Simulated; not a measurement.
Zn16HO16: geometry relaxation (part 1 of 4)

Zn16HO16 (slab, 33 atoms in the cell), computed with DFT PBE+D3(BJ), scalar-relativistic, plane waves, PAW, spin-polarised.

The structure derives from an entry of the Crystallography Open Database. The input holds or restrains some coordinates.

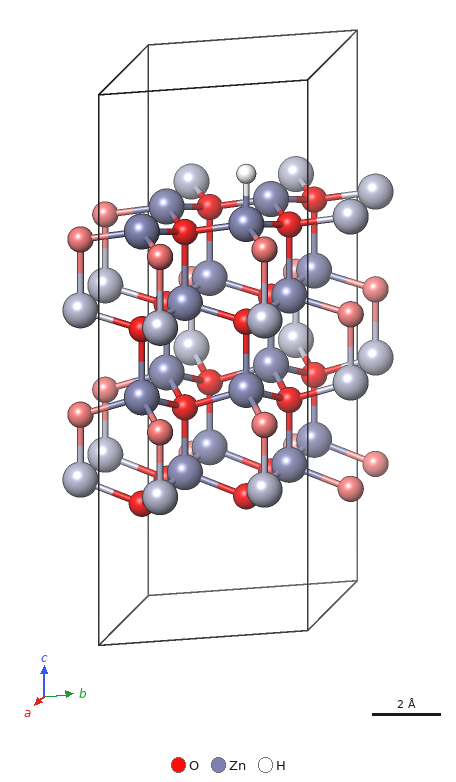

**Figure 1.** The input geometry (ball-and-stick view of the cell of the calculation, with the vacuum cut short, seen slightly off an axis; neighbours outside the cell are drawn fainter). An atom can appear more than once, as a periodic image.

The input
```yaml
crystal:
  lattice:
    - [6.5097053315, 0.0, 0.0]
    - [-3.2548526657, 5.6375701882, 0.0]
    - [0.0, 0.0, 27.5208324564]
  atoms:
    - { symbol: O, position: [0.3333333333, 0.1666666667, 0.3088569364] }
    - { symbol: O, position: [0.3333333333, 0.6666666667, 0.3088569364] }
    - { symbol: O, position: [0.8333333333, 0.1666666667, 0.3088569364] }
    - { symbol: O, position: [0.8333333333, 0.6666666667, 0.3088569364] }
    - { symbol: Zn, position: [0.1666666667, 0.3333333333, 0.3319900317] }
    - { symbol: Zn, position: [0.1666666667, 0.8333333333, 0.3319900317] }
    - { symbol: Zn, position: [0.6666666667, 0.3333333333, 0.3319900317] }
    - { symbol: Zn, position: [0.6666666667, 0.8333333333, 0.3319900317] }
    - { symbol: O, position: [0.1666666667, 0.3333333333, 0.4043505402] }
    - { symbol: O, position: [0.1666666667, 0.8333333333, 0.4043505402] }
    - { symbol: O, position: [0.6666666667, 0.3333333333, 0.4043505402] }
    - { symbol: O, position: [0.6666666667, 0.8333333333, 0.4043505402] }
    - { symbol: Zn, position: [0.3333333333, 0.1666666667, 0.4274836356] }
    - { symbol: Zn, position: [0.3333333333, 0.6666666667, 0.4274836356] }
    - { symbol: Zn, position: [0.8333333333, 0.1666666667, 0.4274836356] }
    - { symbol: Zn, position: [0.8333333333, 0.6666666667, 0.4274836356] }
    - { symbol: O, position: [0.3333333333, 0.1666666667, 0.5035485623] }
    - { symbol: O, position: [0.3333333333, 0.6666666667, 0.5035485623] }
    - { symbol: O, position: [0.8333333333, 0.1666666667, 0.5035485623] }
    - { symbol: O, position: [0.8333333333, 0.6666666667, 0.5035485623] }
    - { symbol: Zn, position: [0.1666666667, 0.3333333333, 0.5207667039] }
    - { symbol: Zn, position: [0.1666666667, 0.8333333333, 0.5207667039] }
    - { symbol: Zn, position: [0.6666666667, 0.3333333333, 0.5207667039] }
    - { symbol: Zn, position: [0.6666666667, 0.8333333333, 0.5207667039] }
    - { symbol: O, position: [0.1666666667, 0.3333333333, 0.5998190244] }
    - { symbol: O, position: [0.1666666667, 0.8333333333, 0.5998190244] }
    - { symbol: O, position: [0.6666666667, 0.3333333333, 0.5998190244] }
    - { symbol: O, position: [0.6666666667, 0.8333333333, 0.5998190244] }
    - { symbol: Zn, position: [0.3333333333, 0.1666666667, 0.6125017656] }
    - { symbol: Zn, position: [0.3333333333, 0.6666666667, 0.6125017656] }
    - { symbol: Zn, position: [0.8333333333, 0.1666666667, 0.6125017656] }
    - { symbol: Zn, position: [0.8333333333, 0.6666666667, 0.6125017656] }
    - { symbol: H, position: [0.8333333333, 0.6666666667, 0.6684593752], spin: 1.0 }
basis:
  ecutwfc: 420
kpoints:
  mp_grid: { grid: [6, 6, 1] }
hamiltonian:
  xc: pbe
  dispersion: d3bj
scf:
  occupations: { method: gaussian, width: 0.05 }
output:
  forces: true
  eigenvalues: true
  populations: true
  write_density: true
  write_potential: true
  elf: true
  volumetric_format: npy
magnetization:
  spin_polarized: true
relax:
  adjacent_minimum: "off"
  f_tol: 0.03
  max_steps: 70
  constraints: [{ sites: [0, 1, 2, 3, 4, 5, 6, 7, 8, 9, 10, 11, 12, 13, 14, 15] }]
efield:
  axis: 3
  dipole_correction: true
```

Hardware: 8 threads of Intel Xeon @ 2.50GHz (Skylake/Cascade Lake), 64 GiB of memory available, shared host.

Launch command:
```bash
dft run input.yaml --threads 8 --pin off --max-ram 22528MiB --backend cpu --events-out ev --progress --plain --runs-dir out
```

Output
```
Engine: dft, x86_64-unknown-linux-gnu
Pseudopotentials: kind: paw
Pseudopotential: O, paw, valence charge 6, recommended cutoff 420 eV (normal), O.paw
Pseudopotential: Zn, paw, valence charge 12, recommended cutoff 420 eV (normal), Zn.paw
Pseudopotential: H, paw, valence charge 1, recommended cutoff 420 eV (normal), H.paw
Functional definition: PBE
  parameter kappa = 0.804
  parameter beta = 0.06672455060314922
  exchange = pbe_x(kappa = kappa, mu = beta*pi^2/3)
  correlation = pbe_c(beta = beta)
Crystal: 33 atoms, lattice volume = 1009.985 Å³
Basis set: ecut = 420 eV, 19711 PW (Γ), exchange–correlation on 90×90×384 points (8 copies of the dense FFT grid, shifted against one another)
Bands: 178, of which v1, the nominal top of the filled ones, is band 145 counted from 1 (144 counted from 0)
Symmetry: 6 space group operations
k-points: 7 of 36 (time reversal used)
Non-local potential: O, projectors of the file, l = 0: 2, l = 1: 2, l = 2: 1
Non-local potential: Zn, projectors of the file, l = 0: 2, l = 1: 2, l = 2: 3, l = 3: 1
Non-local potential: H, projectors of the file, l = 0: 2, l = 1: 1
PAW form: soft (Blöchl's): semilocal exchange-correlation on the pseudo side does not see the compensation charge
PAW one-centre angular grid: O, 110 points (default); XC on 64 Gauss nodes
PAW one-centre angular grid: Zn, 590 points (default); XC on 64 Gauss nodes
PAW one-centre angular grid: H, 110 points (default); XC on 64 Gauss nodes
Initial density: superposition of atomic densities (neutral atoms: chi_scale 0, normalization atom)
Starting moments: Σ|m| = 1 μB on 1 of 33 sites
Initial wavefunctions: pseudopotential atomic-orbital guess
Functional: x = pbe(κ = 0.804, μ = 0.2195149727645171), c = pbe(β = 0.06672455060314922)
SCF iter   1: F=—  HF=-62232.824089 eV  |F-HF|=—  |Δ(HF+E_count)|=         —  Δρ=4.73e-2 (↑4.73e-2 ↓4.70e-2)  dr2=1.35e2  dr2_m=7.35e-2  M=1.000 μB ∫|m|=1.009 μB  β_m=0.30  ethr=3.10e-3  p=-0.000 e·Å  D=-3.15e-9 V/Å  ΔV_dip=0.00 eV  dr2_dipole=2.10e1  V_vac-E_F(+/−)=7.45/7.45 eV  ⟨swp⟩=6.7  Hψ=10800  notcnv=0  defer=146
efield: sawtooth ramp at fractional position 0.9387 (placed from the atoms, in the widest stretch of the axis that holds none; the zero of the levels goes with the place), width 0.1000; the density the first Hamiltonian is built on has a dipole p = -0.000 e·Å; the dipole correction subtracts the counter field D = -3.15e-9 V/Å, which shifts the + side's vacuum level by +0.00 eV against the − side's; the planar-averaged density in the ramp window peaks in size at 3.3e-6 e/Å³
preconditioner: auto → Resta (q_TF=auto, 2.215 Å⁻¹)  ε∞=3.7  [insulator: Δε(μ)=1.308 eV  Ē_g=12.068 eV  σ=0.050 eV  W_gap=1.00  n_scr=174 (ndim 8)  ℏωp=19.9 eV  f_vac=0.580  D(μ)=0.00/eV (n_scr^D=0)  ε∞_Penn≈3.7  vacuum switching on, ρ_ref=1.1e-2 e/Å³]
spin=Collinear: Resta preconditioning applied to the charge; magnetization (m = ρ↑ − ρ↓) channel mixes plain (no charge-response kernel on spin).
SCF iter   2: F=—  HF=-62209.410825 eV  |F-HF|=—  |Δ(HF+E_count)|=    2.34e1  Δρ=2.57e-2 (↑2.30e-2 ↓2.57e-2)  dr2=1.38e2  dr2_m=2.41e-1  M=0.060 μB ∫|m|=0.268 μB  β_m=0.30  ethr=3.10e-3  p=1.333 e·Å  D=2.39e-1 V/Å  ΔV_dip=-6.58 eV  dr2_dipole=6.27e1  V_vac-E_F(+/−)=1.87/8.44 eV  ⟨swp⟩=4.0  Hψ=5179  notcnv=0  defer=386  κ⁻¹=1.0e0(r=1)
preconditioner: auto → LDOS  [metal: Δε(μ)=0.024 eV  Ē_g=11.219 eV  σ=0.050 eV  W_gap=0.26  n_scr=174 (ndim 8)  ℏωp=19.9 eV  f_vac=0.582  D(μ)=12.90/eV (n_scr^D=66)]
spin=Collinear: LDOS preconditioning applied to the charge; magnetization (m = ρ↑ − ρ↓) channel mixes plain (no charge-response kernel on spin).
SCF iter   3: F=—  HF=-62206.953361 eV  |F-HF|=—  |Δ(HF+E_count)|=    2.46e0  Δρ=1.90e-2 (↑1.71e-2 ↓1.90e-2)  dr2=1.80e1  dr2_m=1.15e-1  M=0.002 μB ∫|m|=0.222 μB  β_m=0.30  ethr=3.10e-3  p=0.545 e·Å  D=9.77e-2 V/Å  ΔV_dip=-2.69 eV  dr2_dipole=1.26e0  V_vac-E_F(+/−)=5.46/8.15 eV  ⟨swp⟩=2.9  Hψ=4414  notcnv=2  defer=350  κ⁻¹=2.4e-2(r=2)
SCF iter   4: F=—  HF=-62204.110368 eV  |F-HF|=—  |Δ(HF+E_count)|=    2.84e0  Δρ=1.17e-2 (↑1.15e-2 ↓1.17e-2)  dr2=1.18e1  dr2_m=1.74e-2  M=0.367 μB ∫|m|=0.495 μB  β_m=0.30  ethr=3.10e-3  p=0.558 e·Å  D=1.00e-1 V/Å  ΔV_dip=-2.75 eV  dr2_dipole=4.00e0  V_vac-E_F(+/−)=5.18/7.93 eV  ⟨swp⟩=2.0  Hψ=4003  notcnv=0  defer=360  κ⁻¹=7.4e-3(r=3)
SCF iter   5: F=—  HF=-62203.216737 eV  |F-HF|=—  |Δ(HF+E_count)|=   8.94e-1  Δρ=8.20e-3 (↑7.47e-3 ↓8.20e-3)  dr2=2.47e0  dr2_m=5.32e-2  M=0.058 μB ∫|m|=0.191 μB  β_m=0.30  ethr=3.10e-3  p=0.743 e·Å  D=1.33e-1 V/Å  ΔV_dip=-3.67 eV  dr2_dipole=2.63e-1  V_vac-E_F(+/−)=4.22/7.89 eV  ⟨swp⟩=2.4  Hψ=2864  notcnv=0  defer=348  κ⁻¹=7.1e-4(r=4)
SCF iter   6: F=—  HF=-62202.818877 eV  |F-HF|=—  |Δ(HF+E_count)|=   3.98e-1  Δρ=3.74e-3 (↑3.74e-3 ↓3.53e-3)  dr2=4.64e-1  dr2_m=3.19e-2  M=0.053 μB ∫|m|=0.165 μB  β_m=0.30  ethr=8.54e-4  p=0.853 e·Å  D=1.53e-1 V/Å  ΔV_dip=-4.21 eV  dr2_dipole=7.17e-2  V_vac-E_F(+/−)=3.64/7.84 eV  ⟨swp⟩=2.9  Hψ=3246  notcnv=0  defer=353  κ⁻¹=2.6e-4(r=5)
SCF iter   7: F=—  HF=-62202.835268 eV  |F-HF|=—  |Δ(HF+E_count)|=   1.64e-2  Δρ=3.09e-3 (↑3.09e-3 ↓2.39e-3)  dr2=2.58e-1  dr2_m=1.78e-2  M=0.071 μB ∫|m|=0.161 μB  β_m=0.30  ethr=1.61e-4  p=0.864 e·Å  D=1.55e-1 V/Å  ΔV_dip=-4.26 eV  dr2_dipole=3.73e-2  V_vac-E_F(+/−)=3.62/7.88 eV  ⟨swp⟩=2.3  Hψ=3211  notcnv=0  defer=378  κ⁻¹=3.3e-5(r=6)
SCF iter   8: F=—  HF=-62202.844531 eV  |F-HF|=—  |Δ(HF+E_count)|=   9.26e-3  Δρ=2.52e-3 (↑2.52e-3 ↓1.97e-3)  dr2=1.43e-1  dr2_m=1.11e-2  M=0.072 μB ∫|m|=0.156 μB  β_m=0.30  ethr=8.93e-5  p=0.862 e·Å  D=1.54e-1 V/Å  ΔV_dip=-4.25 eV  dr2_dipole=1.36e-2  V_vac-E_F(+/−)=3.68/7.93 eV  ⟨swp⟩=1.6  Hψ=2618  notcnv=0  defer=378  κ⁻¹=4.1e-6(r=7)
SCF iter   9: F=—  HF=-62202.851819 eV  |F-HF|=—  |Δ(HF+E_count)|=   7.29e-3  Δρ=1.38e-3 (↑1.38e-3 ↓1.26e-3)  dr2=2.06e-2  dr2_m=7.65e-3  M=0.056 μB ∫|m|=0.138 μB  β_m=0.48  ethr=4.96e-5  p=0.857 e·Å  D=1.54e-1 V/Å  ΔV_dip=-4.23 eV  dr2_dipole=2.74e-4  V_vac-E_F(+/−)=3.80/8.02 eV  ⟨swp⟩=2.3  Hψ=3639  notcnv=0  defer=374
Mixer restart at iter 9: flushing history
spin-set hold released at iteration 9 (site moments contracting): the magnetisation degrees of freedom join the quasi-Newton model from the next iteration; the mixer history was flushed
SCF iter  10: F=—  HF=-62202.858669 eV  |F-HF|=—  |Δ(HF+E_count)|=   6.85e-3  Δρ=9.65e-4 (↑9.65e-4 ↓9.26e-4)  dr2=1.14e-2  dr2_m=3.70e-3  M=0.036 μB ∫|m|=0.113 μB  β_m=0.65  ethr=7.13e-6  p=0.855 e·Å  D=1.53e-1 V/Å  ΔV_dip=-4.22 eV  dr2_dipole=1.86e-5  V_vac-E_F(+/−)=3.81/8.02 eV  ⟨swp⟩=2.0  Hψ=4019  notcnv=0  defer=364
density mixer auto → msr1: a metal under ldos (density of states about μ 0.58 of a free-electron gas's, 174 screened modes)
SCF iter  11: F=—  HF=-62202.865877 eV  |F-HF|=—  |Δ(HF+E_count)|=   7.21e-3  Δρ=3.05e-4 (↑2.88e-4 ↓3.05e-4)  dr2=2.98e-3  dr2_m=8.30e-5  M=-0.012 μB ∫|m|=0.052 μB  β_m=0.77  ethr=3.96e-6  p=0.850 e·Å  D=1.52e-1 V/Å  ΔV_dip=-4.19 eV  dr2_dipole=2.38e-4  V_vac-E_F(+/−)=3.83/8.02 eV  ⟨swp⟩=2.9  Hψ=3934  notcnv=0  defer=364
SCF iter  12: F=—  HF=-62202.866202 eV  |F-HF|=—  |Δ(HF+E_count)|=   3.25e-4  Δρ=2.08e-4 (↑2.08e-4 ↓2.06e-4)  dr2=1.58e-3  dr2_m=6.60e-6  M=-0.023 μB ∫|m|=0.037 μB  β_m=0.65  ethr=1.03e-6  p=0.848 e·Å  D=1.52e-1 V/Å  ΔV_dip=-4.18 eV  dr2_dipole=2.23e-7  V_vac-E_F(+/−)=3.85/8.03 eV  ⟨swp⟩=2.1  Hψ=4052  notcnv=0  defer=363
SCF iter  13: F=—  HF=-62202.866106 eV  |F-HF|=—  |Δ(HF+E_count)|=   9.62e-5  Δρ=1.21e-4 (↑1.21e-4 ↓1.21e-4)  dr2=5.64e-4  dr2_m=5.00e-6  M=-0.026 μB ∫|m|=0.033 μB  β_m=0.67  ethr=5.47e-7  p=0.848 e·Å  D=1.52e-1 V/Å  ΔV_dip=-4.18 eV  dr2_dipole=3.85e-5  V_vac-E_F(+/−)=3.85/8.03 eV  ⟨swp⟩=2.0  Hψ=4035  notcnv=0  defer=363
SCF iter  14: F=—  HF=-62202.866171 eV  |F-HF|=—  |Δ(HF+E_count)|=   6.53e-5  Δρ=8.52e-5 (↑8.41e-5 ↓8.52e-5)  dr2=1.98e-4  dr2_m=5.17e-6  M=-0.027 μB ∫|m|=0.032 μB  β_m=0.60  ethr=1.95e-7  p=0.849 e·Å  D=1.52e-1 V/Å  ΔV_dip=-4.18 eV  dr2_dipole=1.95e-7  V_vac-E_F(+/−)=3.84/8.03 eV  ⟨swp⟩=2.0  Hψ=3891  notcnv=0  defer=363
SCF iter  15: F=—  HF=-62202.866202 eV  |F-HF|=—  |Δ(HF+E_count)|=   3.05e-5  Δρ=3.29e-5 (↑2.98e-5 ↓3.29e-5)  dr2=2.08e-5  dr2_m=3.83e-6  M=-0.027 μB ∫|m|=0.032 μB  β_m=0.56  ethr=7.79e-9  p=0.849 e·Å  D=1.52e-1 V/Å  ΔV_dip=-4.19 eV  dr2_dipole=4.51e-7  V_vac-E_F(+/−)=3.84/8.03 eV  ⟨swp⟩=27.8  Hψ=33318  notcnv=0
SCF iter  16: F=—  HF=-62202.866214 eV  |F-HF|=—  |Δ(HF+E_count)|=   1.22e-5  Δρ=1.54e-5 (↑1.54e-5 ↓1.40e-5)  dr2=1.49e-6  dr2_m=1.42e-6  M=-0.026 μB ∫|m|=0.031 μB  β_m=0.72  ethr=7.20e-9  p=0.849 e·Å  D=1.52e-1 V/Å  ΔV_dip=-4.19 eV  dr2_dipole=9.67e-9  V_vac-E_F(+/−)=3.84/8.03 eV  ⟨swp⟩=16.1  Hψ=27249  notcnv=0
SCF iter  17: F=—  HF=-62202.866221 eV  |F-HF|=—  |Δ(HF+E_count)|=   6.61e-6  Δρ=8.23e-6 (↑6.33e-6 ↓8.23e-6)  dr2=1.37e-6  dr2_m=2.17e-7  M=-0.024 μB ∫|m|=0.030 μB  β_m=0.68  ethr=5.14e-10  p=0.849 e·Å  D=1.52e-1 V/Å  ΔV_dip=-4.19 eV  dr2_dipole=2.37e-7  V_vac-E_F(+/−)=3.84/8.03 eV  ⟨swp⟩=16.0  Hψ=23127  notcnv=0
SCF iter  18: F=—  HF=-62202.866221 eV  |F-HF|=—  |Δ(HF+E_count)|=   4.95e-7  Δρ=4.80e-6 (↑4.80e-6 ↓3.13e-6)  dr2=2.23e-7  dr2_m=9.46e-8  M=-0.024 μB ∫|m|=0.030 μB  β_m=0.65  ethr=4.73e-10  p=0.849 e·Å  D=1.52e-1 V/Å  ΔV_dip=-4.19 eV  dr2_dipole=1.75e-8  V_vac-E_F(+/−)=3.84/8.03 eV  ⟨swp⟩=13.7  Hψ=22077  notcnv=0
SCF iter  19: F=-62202.866221 eV  HF=-62202.866221 eV  |F-HF|=6.74e-8  |Δ(HF+E_count)|=   1.25e-7  Δρ=2.08e-6 (↑2.08e-6 ↓1.75e-6)  dr2=1.43e-8  dr2_m=2.95e-8  M=-0.023 μB ∫|m|=0.030 μB  ethr=7.73e-11  p=0.849 e·Å  D=1.52e-1 V/Å  ΔV_dip=-4.19 eV  dr2_dipole=1.72e-12  V_vac-E_F(+/−)=3.84/8.03 eV  ⟨swp⟩=12.1  Hψ=20102  notcnv=0
SCF 1 converged in 19 iterations: F = -62202.866221 eV  dr2 = 1.43e-8
  greatest PAW one-centre occupation: 0.988 electrons in one spin orbital (limit 2), on the Zn atom at site 28 (counted from 0), in its partial waves of l = 2
relax step   1: F+E_penalty+E_count = -62202.86622122 eV  Δ(F+E_penalty+E_count) = +0.000e0 eV  max|allowed force component| = 1.362e0 eV/Å  Δτ_max = 0.0000 Å  (19 SCF iters, dr2 threshold 2.25e-5 eV, accepted)
Initial density: handed on by an earlier stage of this run
Starting moments: Σ|m| = 1 μB on 1 of 33 sites; this step starts from the density that it was given
Initial wavefunctions: those handed on with the density
iter 1 solved again at ethr=4.88e-5 eV; its pass at ethr=3.10e-3 eV (dr2=1.41e-1 eV) is discarded
```

The PBE+D3(BJ) relaxation behind this (33 atoms in its input) needed 7 min of wall time on 8 threads of Intel Xeon Platinum 8259CL (Skylake/Cascade Lake). The machine was shared, and the program was a development build.
